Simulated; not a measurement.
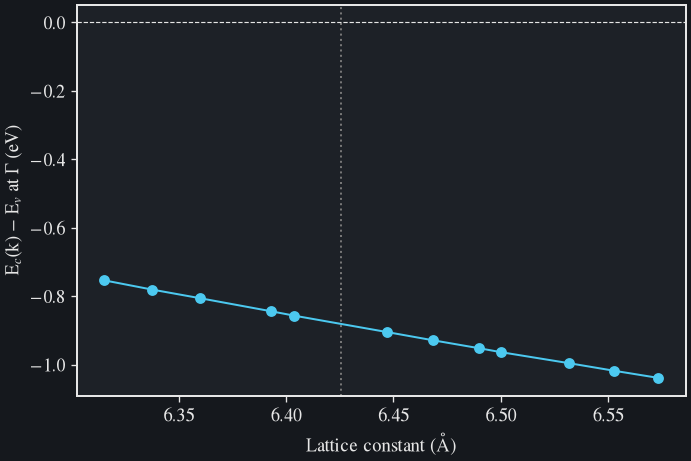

Lowest conduction level at Γ, counted from the valence-band top at Γ. A negative value at Γ means that the s-like level, then filled, lies under the p-like triplet: the bands are inverted and there is no gap. One run is left out (dotted line).

System: zincblende HgTe, space group F-43m (No. 216), 2 atoms in the primitive cell. The cell is scaled uniformly. Computed with an electronic-structure code: LDA, built-in PAW set, no spin polarisation, no spin-orbit coupling, 11×11×11 k mesh, 420 eV cutoff, Fermi-Dirac smearing of 0.03 eV.

```csv
cell,Γ (eV),pressure (GPa)
a = 6.315 Å,−0.75,3.1
a = 6.338 Å,−0.78,2.4
a = 6.360 Å,−0.81,1.8
a = 6.393 Å,−0.84,1.0
a = 6.404 Å,−0.86,0.7
a = 6.447 Å,−0.90,−0.3
a = 6.468 Å,−0.93,−0.7
a = 6.490 Å,−0.95,−1.1
a = 6.500 Å,−0.96,−1.3
a = 6.532 Å,−1.00,−1.9
a = 6.553 Å,−1.02,−2.2
a = 6.573 Å,−1.04,−2.6
```

Estimate the values at a = 6.425 Å.

Answer. A fit through the other points against the logarithm of the volume gives −0.88 eV at Γ (a straight line). The run itself gives −0.88 eV, within 0.01 eV of the estimate.

What is the deformation potential dE/d ln V?

Answer. A straight line against ln V has a slope of −2.4 eV at Γ.

The PAW data sets were made with another functional. Spin-orbit coupling is left out, which matters for Hg and Te.

Time and hardware: 13 timed runs behind this (inputs of 2 atoms) took 7.8 to 28 s of wall time each (median 11 s), on one thread of Arm Neoverse V2. Launch command: `dft run input.yaml --threads 1 --pin off --max-ram 3072MiB --backend cpu --events-out ev --progress --plain --runs-dir out`. The hosts were shared, and the program was a development build.
